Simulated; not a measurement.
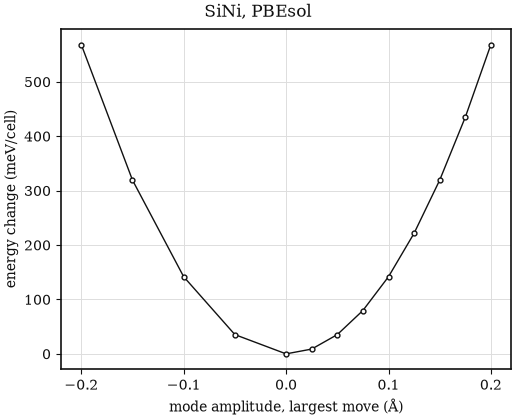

Plotted: energy change against mode amplitude for SiNi, space group Pnma (No. 62).

The given structure:
```
CELL_PARAMETERS angstrom
5.08783 0.00000 0.00000
0.00000 3.35777 0.00000
0.00000 0.00000 5.52783
ATOMIC_POSITIONS crystal
Si 0.32143 0.75000 0.08656
Si 0.17857 0.25000 0.58656
Si 0.82143 0.75000 0.41344
Si 0.67857 0.25000 0.91344
Ni 0.00930 0.25000 0.18739
Ni 0.49070 0.75000 0.68739
Ni 0.50930 0.25000 0.31261
Ni 0.99070 0.75000 0.81261
```

Displacement pattern for amplitude 1 (x, y, z for each atom, in the order of the cell):
```json
{"atom": "Si1", "x": "0.00", "y": "0.85", "z": "0.00"}
{"atom": "Si2", "x": "0.00", "y": "-0.85", "z": "0.00"}
{"atom": "Si3", "x": "0.00", "y": "0.85", "z": "0.00"}
{"atom": "Si4", "x": "0.00", "y": "-0.85", "z": "0.00"}
{"atom": "Ni5", "x": "0.00", "y": "1.00", "z": "0.00"}
{"atom": "Ni6", "x": "0.00", "y": "-1.00", "z": "0.00"}
{"atom": "Ni7", "x": "0.00", "y": "1.00", "z": "0.00"}
{"atom": "Ni8", "x": "0.00", "y": "-1.00", "z": "0.00"}
```

Computed with an electronic-structure code: a normal mode of the cell frozen into a crystal at growing amplitude, by plane-wave density functional theory with PAW datasets, free energies less that of the undisturbed cell, pressure positive in compression; scalar-relativistic. Level: PBEsol, no spin polarisation.

- wave cutoff: 420 eV
- k mesh: 8×12×8
- occupations: Gaussian
- smearing width: 0.15 eV
- k shift: (0, 0, 0) (mesh steps)
- start: relaxed

The points at mode amplitude −0.15, −0.05, 0.1 and 0.2 follow from computed ones by symmetry.

From this curve and the settings, what does the calculation give for the force along the mode and pressure at the same points?

The force along the mode falls from 5.7 eV/Å at mode amplitude −0.200 Å to −5.7 eV/Å at 0.200 Å, and changes sign near 0.000 Å. The pressure goes from 1.409 GPa at mode amplitude −0.200 Å to 1.409 GPa at 0.200 Å, not monotonically, with a low of 0.018 GPa at 0.000 Å.

```json
{"mode amplitude, largest move (Å)": "-0.200", "force along the mode (eV/Å)": "5.7", "pressure (GPa)": "1.409"}
{"mode amplitude, largest move (Å)": "-0.150", "force along the mode (eV/Å)": "4.3", "pressure (GPa)": "0.790"}
{"mode amplitude, largest move (Å)": "-0.100", "force along the mode (eV/Å)": "2.8", "pressure (GPa)": "0.358"}
{"mode amplitude, largest move (Å)": "-0.050", "force along the mode (eV/Å)": "1.4", "pressure (GPa)": "0.103"}
{"mode amplitude, largest move (Å)": "0.000", "force along the mode (eV/Å)": "0.0", "pressure (GPa)": "0.018"}
{"mode amplitude, largest move (Å)": "0.025", "force along the mode (eV/Å)": "-0.7", "pressure (GPa)": "0.039"}
{"mode amplitude, largest move (Å)": "0.050", "force along the mode (eV/Å)": "-1.4", "pressure (GPa)": "0.103"}
{"mode amplitude, largest move (Å)": "0.075", "force along the mode (eV/Å)": "-2.1", "pressure (GPa)": "0.209"}
{"mode amplitude, largest move (Å)": "0.100", "force along the mode (eV/Å)": "-2.8", "pressure (GPa)": "0.358"}
{"mode amplitude, largest move (Å)": "0.125", "force along the mode (eV/Å)": "-3.6", "pressure (GPa)": "0.551"}
{"mode amplitude, largest move (Å)": "0.150", "force along the mode (eV/Å)": "-4.3", "pressure (GPa)": "0.790"}
{"mode amplitude, largest move (Å)": "0.175", "force along the mode (eV/Å)": "-5.0", "pressure (GPa)": "1.076"}
{"mode amplitude, largest move (Å)": "0.200", "force along the mode (eV/Å)": "-5.7", "pressure (GPa)": "1.409"}
```

Caveats: no spin polarisation, a magnetic state may lie lower.

Cost: 9 of the runs behind this (PBEsol single point; inputs of 8 atoms) took 22 to 44 s of wall time each (median 23 s), on 2 threads of Intel Xeon Platinum 8259CL (Skylake/Cascade Lake) or Intel Xeon Platinum 8375C (Ice Lake). Launch command: `dft run input.yaml --threads 2 --pin off --max-ram 5120MiB --backend cpu --events-out ev --progress --plain --runs-dir out`. The hosts were shared with other jobs. The program was a development build.
